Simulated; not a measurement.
**Nudged elastic band, with input and output: Zn₁₅S₁₆ (charge −2) (part 3 of 3)**

Continued. System: Zn₁₅S₁₆ (defect cell, 31 atoms in the cell, total charge −2). Method: DFT PBEsol, scalar-relativistic, plane waves, PAW, no spin polarisation; cutoff 420 eV, 2×2×2 k-mesh, Gaussian smearing of 0.02 eV. The structure derives from a Materials Project entry. It belongs to a series of runs on one base structure; here: climbing-image band for the jump of Zn by 3.67 A.

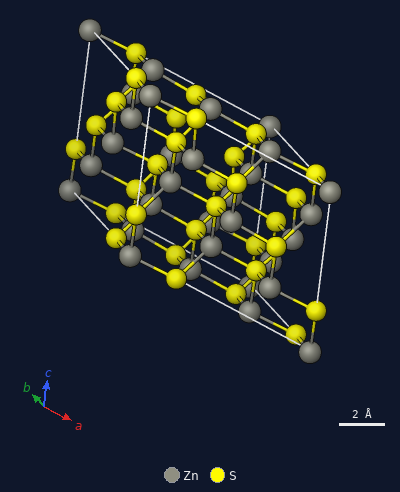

The starting structure (ball-and-stick view of the cell of the calculation, seen slightly off an axis).

**Output, continued**
```
  k-point 3: bands = ["-7.4738", "-7.0539", "-6.9334", "-6.9177", "-6.8807", "-6.6785", "-6.6531", "-6.6258", "-6.5105", "-6.4149", "-6.3793", "-6.3307", "-6.1738", "-6.0880", "-5.9524", "-5.9484", "-1.1118", "-1.0404", "-0.9858", "-0.9714", "-0.9160", "-0.9021", "-0.8850", "-0.8655", "-0.8577", "-0.8420", "-0.8336", "-0.8284", "-0.8150", "-0.8099", "-0.7990", "-0.7862", "-0.7838", "-0.7725", "-0.7603", "-0.7540", "-0.7405", "-0.7346", "-0.7264", "-0.7144",
      "-0.6990", "-0.6919", "-0.6821", "-0.6635", "-0.6622", "-0.6482", "-0.6433", "-0.6292", "-0.6121", "-0.6032", "-0.5895", "-0.5699", "-0.5512", "-0.5369", "-0.5321", "-0.5165", "-0.5049", "-0.4828", "-0.4723", "-0.4676", "-0.4615", "-0.4535", "-0.4417", "-0.4350", "-0.4306", "-0.4223", "-0.4205", "-0.4123", "-0.4025", "-0.3975", "-0.3909", "-0.3808", "-0.3676", "-0.3556", "-0.3546", "-0.3234", "-0.3206", "-0.3185", "-0.3097", "-0.3034",
      "-0.2839", "-0.2819", "-0.2721", "-0.2680", "-0.2573", "-0.1900", "-0.1550", "-0.1462", "-0.1183", "-0.0667", "-0.0522", "0.5481", "0.7501", "0.8164", "0.8277", "0.8717", "0.9662", "1.0316", "1.0795", "1.2974", "1.4517", "1.8731", "2.2341", "2.3633", "2.3747", "2.4950", "2.5190", "2.5939", "2.7306", "2.8896", "3.0027", "3.1256", "3.2044", "3.2722", "3.6355", "3.6773", "3.7322", "3.7836", "3.8192", "3.8342",
      "3.9100", "3.9562", "3.9894", "4.0395", "4.1178", "4.1862", "4.3325", "4.4502", "4.6120", "4.7086", "4.7600", "4.7777", "4.7922", "4.9671", "4.9965", "5.0510", "5.2638", "5.3649", "5.6875", "8.2499", "9.0733", "9.3642", "9.5039", "9.5804", "9.6861", "9.7697", "9.8562", "9.8984", "10.0810", "10.2234", "10.2719", "10.3647", "10.4824", "10.5269", "10.6597", "10.7117", "10.8613", "10.9213", "11.0107", "11.1559",
      "11.1845", "11.3271", "11.6164", "11.6778", "11.6843", "11.8664", "11.9236", "12.0144", "12.0846", "12.2354"]
this run last wrote the band of iteration 9 to [file]
--- NEB band (7 images, 9 band iterations, 391 SCF iterations) ---
  forward barrier  = 1.271980 eV
  backward barrier = 1.271980 eV
  lagrangian_above_aufbau_ev (what the smearing adds, to first order; not taken off the barriers): saddle image +0.000000 eV, end points +0.000000 and +0.000000 eV
  climbing image's point = of an order that was not read
  energies are F+E_penalty+E_count in eV, relative to image 0
  image     s (Å)  Δ vs image 0  max|band force component| (eV/Å)
      0    0.0000      0.000000                                 —
      1    0.7177      0.354849                          1.539e-2
      2    1.4353      0.977817                          1.883e-2
  *   3    2.1528      1.271980                          3.131e-2
      4    2.8704      0.977817                          1.883e-2
      5    3.5880      0.354849                          1.539e-2
      6    4.3057     -0.000000                                 —
  climbing-image geometry (image 3):
  cell:  # Å, volume = 614.6159 Å³
    - [5.3560909598, 5.3560909598, -5.3560909598]
    - [-5.3560909598, -5.3560909598, -5.3560909598]
    - [-5.3560909598, 5.3560909598, 5.3560909598]
  atoms:
    - { symbol: Zn, position: [0.3190544784948522, -0.1809455539280582, 0.7500017674877593] }
    - { symbol: Zn, position: [0.7498441990306401, 0.5113568049756405, 0.7499998601839549] }
    - { symbol: Zn, position: [0.7441034230588235, -0.010679248457839352, 0.2356051828600818] }
    - { symbol: Zn, position: [-0.0007171237004415243, 0.9877875706128993, -0.01439408512458984] }
    - { symbol: Zn, position: [0.2459792885333659, 0.7459792957647271, 0.011744107105525897] }
    - { symbol: Zn, position: [0.48778755691037495, 0.49928287252073833, -0.014394092508661357] }
    - { symbol: Zn, position: [0.7610438145426526, 0.26104383187033975, 0.0029261206670465334] }
    - { symbol: Zn, position: [0.011356794748097226, 0.2498441904689945, 0.7499998476695496] }
    - { symbol: Zn, position: [0.5081174526250214, 0.00811746173566592, 0.49707355280885257] }
    - { symbol: Zn, position: [0.7636769389353635, 0.7521814148887775, 0.5143936841062166] }
    - { symbol: Zn, position: [0.0037152520739851536, 0.7584981969058563, 0.264394915519211] }
    - { symbol: Zn, position: [0.25849819472785013, 0.5037152478023353, 0.2643949010027191] }
    - { symbol: Zn, position: [0.48932073615052685, 0.24410343278144137, 0.235605183578705] }
    - { symbol: Zn, position: [-0.015763974074839038, 0.4842360238486878, 0.4882561636835792] }
    - { symbol: Zn, position: [0.2521813954020666, 0.2636769163056598, 0.5143936580075259] }
    - { symbol: S, position: [0.2517346768968073, -0.012782492818034313, -0.014749256079626183] }
    - { symbol: S, position: [0.4872174883887689, 0.7517346766883983, -0.014749266714258913] }
    - { symbol: S, position: [0.754455682246887, 0.5119449853326284, 0.0059703819098184535] }
    - { symbol: S, position: [0.7559743963748172, -0.0015148296462413613, 0.49402940515718985] }
    - { symbol: S, position: [0.006047492134666765, 0.006047493455871217, 0.24999980499397165] }
    - { symbol: S, position: [0.25167013887649214, 0.7516701422253973, 0.26001552861848903] }
    - { symbol: S, position: [0.5060474979236486, 0.5060475043340626, 0.24999980678979727] }
    - { symbol: S, position: [0.741655102871323, 0.24165511342436927, 0.23998462850364347] }
    - { symbol: S, position: [0.01194497771892522, 0.2544556912986464, 0.005970378786066988] }
    - { symbol: S, position: [0.5253678147996971, 0.025367741741794472, 0.749999970070683] }
    - { symbol: S, position: [0.7397967265955467, 0.7524917399239721, 0.7499998160467075] }
    - { symbol: S, position: [0.01648399883908515, 0.7519671974226063, 0.5147494645234144] }
    - { symbol: S, position: [0.2519671864973504, 0.516483974251452, 0.5147494439438683] }
    - { symbol: S, position: [0.49848516930775344, 0.25597440327898446, 0.494029414218944] }
    - { symbol: S, position: [-0.00453851203642415, 0.49546148446688265, 0.7499999071044385] }
    - { symbol: S, position: [0.2524917351063163, 0.23979671652334414, 0.749999805079377] }
```

**The last band as extended XYZ (Å, eV, eV/Å)**
```
31
Lattice="5.3561 5.3561 -5.3561 -5.3561 -5.3561 -5.3561 -5.3561 5.3561 5.3561" Properties=species:S:1:pos:R:3:forces:R:3 image=0 energy=-63382.84262
Zn   -2.6349    5.3993    2.6173   -0.0046  -0.0046  -0.0033
Zn   -2.7212    5.3129   -2.7387    0.0046   0.0046  -0.0033
Zn    2.7212    5.3129   -2.6173   -0.0046   0.0046   0.0033
Zn   -5.2954   -5.3993   -5.3129    0.0033   0.0046  -0.0046
Zn   -2.6349   -2.6173   -5.3993   -0.0046   0.0033   0.0046
Zn   -0.0607   -0.0432   -5.3993   -0.0033   0.0046   0.0046
Zn    2.7212    2.6173   -5.3129   -0.0046  -0.0033  -0.0046
Zn   -5.3561    2.6780    2.6780    0.0000   0.0000   0.0000
Zn   -0.0607    5.3993    0.0432   -0.0033  -0.0046  -0.0046
Zn   -2.7212    2.7387   -5.3129    0.0046   0.0033  -0.0046
Zn   -5.3561   -2.6780   -2.6780    0.0000   0.0000   0.0000
Zn   -2.7212    0.0432   -2.6173    0.0046  -0.0046   0.0033
Zn    0.0000    2.6780   -2.6780    0.0000   0.0000   0.0000
Zn   -5.2954    0.0432   -0.0432    0.0033  -0.0046   0.0046
Zn   -2.7212    2.6173   -0.0432    0.0046  -0.0033   0.0046
S     1.3449    1.3406   -1.3406    0.0027  -0.0091   0.0091
S    -1.2881   -1.3899   -6.7460    0.0027  -0.0027  -0.0027
S     1.3374    1.3331   -6.6967    0.0091  -0.0027   0.0091
S     1.3374    6.6967   -1.3331    0.0091  -0.0091   0.0027
S    -1.3374    1.3331    1.3406   -0.0091  -0.0027  -0.0091
S    -4.0187   -1.3331   -4.0155    0.0091   0.0027  -0.0091
S    -1.3449    1.3406   -4.0155   -0.0027  -0.0091  -0.0091
S     1.3449    4.0155   -4.0155    0.0027   0.0091  -0.0091
S    -1.3374   -1.3406   -1.3331   -0.0091   0.0091   0.0027
S    -1.2881    6.7460    1.3899    0.0027   0.0027   0.0027
S    -4.0680    3.9661   -3.9661   -0.0027  -0.0027   0.0027
S    -6.6935   -1.3331   -1.3406   -0.0091   0.0027   0.0091
S    -4.0680    1.3899   -1.3899   -0.0027   0.0027  -0.0027
S    -1.3449    4.0155   -1.3406   -0.0027   0.0091   0.0091
S    -6.6935    1.3406    1.3331   -0.0091  -0.0091  -0.0027
S    -4.0187    4.0155    1.3331    0.0091   0.0091  -0.0027
31
Lattice="5.3561 5.3561 -5.3561 -5.3561 -5.3561 -5.3561 -5.3561 5.3561 5.3561" Properties=species:S:1:pos:R:3:forces:R:3 image=3 energy=-63381.57064
Zn   -1.3390    6.6951    3.2774    0.0000   0.0000  -0.0114
Zn   -2.7397    5.2944   -2.7380   -0.0074  -0.0074   0.0147
Zn    2.7808    5.3046   -2.6664   -0.0099  -0.0077   0.0011
Zn   -5.2174   -5.3716   -5.3639   -0.0104   0.0104  -0.0186
Zn   -2.7409   -2.6151   -5.2501    0.0110  -0.0110  -0.0259
Zn    0.0155   -0.1387   -5.3639   -0.0104   0.0104  -0.0186
Zn    2.6624    2.6937   -5.4587    0.0130  -0.0130   0.0001
Zn   -5.2944    2.7397    2.6181    0.0074   0.0074   0.0147
Zn    0.0157    5.3404   -0.1026   -0.0130   0.0130   0.0001
Zn   -2.6936    2.8167   -5.3639    0.0104  -0.0104  -0.0186
Zn   -5.4588   -2.6266   -2.6664    0.0099   0.0077   0.0011
Zn   -2.7295    0.1027   -2.6664   -0.0077  -0.0099   0.0011
Zn    0.0515    2.5753   -2.6664    0.0077   0.0099   0.0011
Zn   -5.2932   -0.0629    0.1060   -0.0110   0.0110  -0.0259
Zn   -2.8167    2.6936   -0.0078    0.0104  -0.0104  -0.0186
S     1.4958    1.3378   -1.3588    0.0047  -0.0002   0.0112
S    -1.3378   -1.4958   -6.7149    0.0002  -0.0047   0.0112
S     1.2669    1.3309   -6.7510   -0.0072  -0.0173  -0.0027
S     1.4111    6.7032   -1.3949    0.0072   0.0173  -0.0027
S    -1.3390    1.3390    1.2742    0.0000   0.0000  -0.0082
S    -4.0707   -1.2854   -3.9813   -0.0010   0.0010   0.0313
S    -1.3390    1.3390   -4.0819    0.0000   0.0000  -0.0082
S     1.3927    3.9634   -3.9813    0.0010  -0.0010   0.0313
S    -1.3309   -1.2669   -1.3949    0.0173   0.0072  -0.0027
S    -1.3390    6.6951    1.0673    0.0000   0.0000   0.0032
S    -4.0851    3.9491   -3.9758   -0.0030  -0.0030   0.0156
S    -6.6964   -1.1823   -1.3588   -0.0002   0.0047   0.0112
S    -4.1738    1.3403   -1.3588   -0.0047   0.0002   0.0112
S    -1.3472    3.9450   -1.3949   -0.0173  -0.0072  -0.0027
S    -6.6951    1.3390    1.3876    0.0000   0.0000  -0.0111
S    -3.9491    4.0851    1.3803    0.0030   0.0030   0.0156
31
Lattice="5.3561 5.3561 -5.3561 -5.3561 -5.3561 -5.3561 -5.3561 5.3561 5.3561" Properties=species:S:1:pos:R:3:forces:R:3 image=6 energy=-63382.84262
Zn   -0.0432    7.9910    2.6173    0.0046   0.0046  -0.0033
Zn   -2.6780    5.3561   -2.6780    0.0000   0.0000   0.0000
Zn    2.6780    5.3561   -2.6780    0.0000   0.0000   0.0000
Zn   -5.3129   -5.2954   -5.3993   -0.0046   0.0033   0.0046
Zn   -2.7387   -2.7212   -5.3993   -0.0033   0.0046   0.0046
Zn    0.0432   -0.0607   -5.3129   -0.0046  -0.0033  -0.0046
Zn    2.7387    2.6349   -5.3129    0.0033   0.0046  -0.0046
Zn   -5.3129    2.7212    2.6173   -0.0046  -0.0046  -0.0033
Zn   -0.0432    5.4168    0.0432    0.0046   0.0033  -0.0046
Zn   -2.6173    2.7212   -5.3993    0.0033  -0.0046   0.0046
Zn   -5.3993   -2.6349   -2.6173    0.0046  -0.0046   0.0033
Zn   -2.6780    0.0000   -2.6780    0.0000   0.0000   0.0000
Zn    0.0432    2.6349   -2.6173   -0.0046   0.0046   0.0033
Zn   -5.3993   -0.0607   -0.0432    0.0046  -0.0033   0.0046
Zn   -2.7387    2.7212    0.0432   -0.0033  -0.0046  -0.0046
S     1.3899    1.2881   -1.3899    0.0027  -0.0027  -0.0027
S    -1.3406   -1.3449   -6.6967    0.0091  -0.0027   0.0091
S     1.3406    1.3374   -6.6892   -0.0091   0.0091   0.0027
S     1.3406    6.7010   -1.3406   -0.0091   0.0027   0.0091
S    -1.3406    1.3449    1.3406    0.0091   0.0027  -0.0091
S    -4.0230   -1.3374   -4.0155   -0.0027  -0.0091  -0.0091
S    -1.3331    1.3374   -4.0155    0.0027   0.0091  -0.0091
S     1.3406    4.0111   -4.0155   -0.0091  -0.0027  -0.0091
S    -1.3331   -1.3374   -1.3406    0.0027  -0.0091   0.0091
S    -1.3899    6.6442    1.3899   -0.0027  -0.0027   0.0027
S    -4.0155    4.0187   -4.0230   -0.0091  -0.0091  -0.0027
S    -6.7460   -1.2881   -1.3899   -0.0027   0.0027  -0.0027
S    -4.0230    1.3374   -1.3406   -0.0027   0.0091   0.0091
S    -1.3406    4.0187   -1.3331    0.0091  -0.0091   0.0027
S    -6.6967    1.3374    1.3331    0.0091   0.0091  -0.0027
S    -3.9661    4.0680    1.3899    0.0027   0.0027   0.0027
```

**Results in brief**

```json
{"quantity": "outcome", "value": "converged"}
{"quantity": "highest image above the start", "value": "1.272 eV"}
{"quantity": "highest image above the end", "value": "1.272 eV"}
{"quantity": "electrons treated", "value": "278"}
{"quantity": "wall time", "value": "11 min (CPU time 53 min)"}
{"quantity": "peak memory", "value": "5.5 GiB"}
```

**Notes**

Whether the highest image is a saddle point, and of what order, was not checked.

Hardware used: 8 threads of Intel Xeon at 2.1 GHz (Emerald Rapids). The host was shared, and the program was a development build.
